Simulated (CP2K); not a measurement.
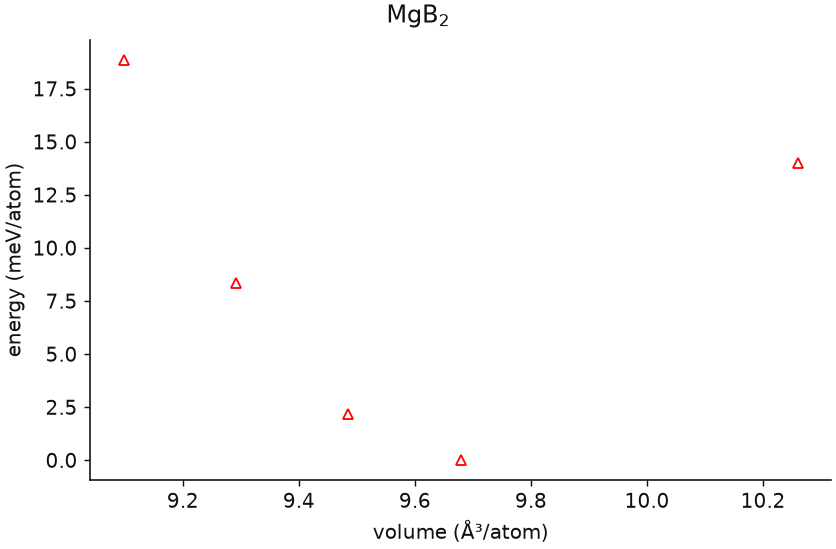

The figure shows the energy against volume for MgB₂, space group P6/mmm (No. 191).

Cell as given: a = 3.085 Å, b = 3.085 Å, c = 3.523 Å, α = 90.00°, β = 90.00°, γ = 120.00°; 3 atoms.

Computed with CP2K 2026.2: DFT in Gaussian orbitals with a plane-wave density, no spin polarisation; energies at scaled volumes of the given cell, shape and fractions fixed, counted from the fit's minimum, third-order Birch-Murnaghan fit. Level: PBE.

```csv
setting,value
k mesh,10×10×8
occupations,Fermi–Dirac
smearing width,0.05 eV
potentials,GTH PBE with UZH TZVP basis
density cutoff,19050 eV
program settings,"ngrids 5, basis sets Mg TZVP-MOLOPT-PBE-GTH-q10, basis sets B TZVP-MOLOPT-PBE-GTH-q3, cutoff ry 1400 Ry, rel cutoff ry 60 Ry"
```

The points at volume 9.87 Å³/atom and 10.07 Å³/atom are left out of the plot. What values does the calculation give there?

```csv
volume (Å³/atom),energy (meV/atom)
9.87,1.50
10.07,6.17
```

Note: the atomic fractions, and in a volume scan the shape, are frozen while scaling, which makes layered, chain and framework solids too stiff.

Time and hardware: the PBE equation of state behind this (3 atoms in its input) took 7.4 min of wall time on one thread of Arm Neoverse V1. The host was shared with other jobs, which can slow a run.
